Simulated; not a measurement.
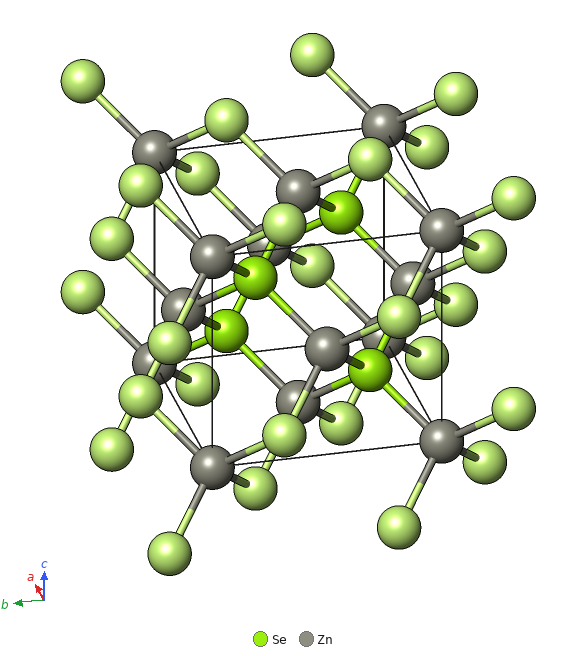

A ball-and-stick picture of a crystal structure, seen from a general direction. The wireframe shows the drawn cell (a repeat of the simulation cell). Outside the box, the atoms bonded to those within are drawn, in fainter colours. Cell: a = 5.668 Å, b = 5.668 Å, c = 5.668 Å, α = 90.00°, β = 90.00°, γ = 90.00°.

Describe the crystal.

The compound is ZnSe. Strictly the space group is Cm (No. 8, within 0.01 Å). It is a distorted form of a face-centred cubic structure, space group F-43m (No. 216) within 0.25 Å: zinc blende (sphalerite type). Cell content: 4 Zn, 4 Se, that is 4 formula units. The Se atoms are each bonded to four Zn in a tetrahedral arrangement at about 2.4 Å. About every Zn there are four Se in a tetrahedral arrangement at about 2.4 Å. The bonds build a three-dimensional framework.

Origin of the cell: a structure as deposited in the Crystallography Open Database. The cell was then strained or its atoms displaced on purpose. A calculation with the program used it as input.

Run time: the r2SCAN single point behind this (2 atoms in its input) took 12 s of wall time on one thread (processor not recorded). The program was a development build.
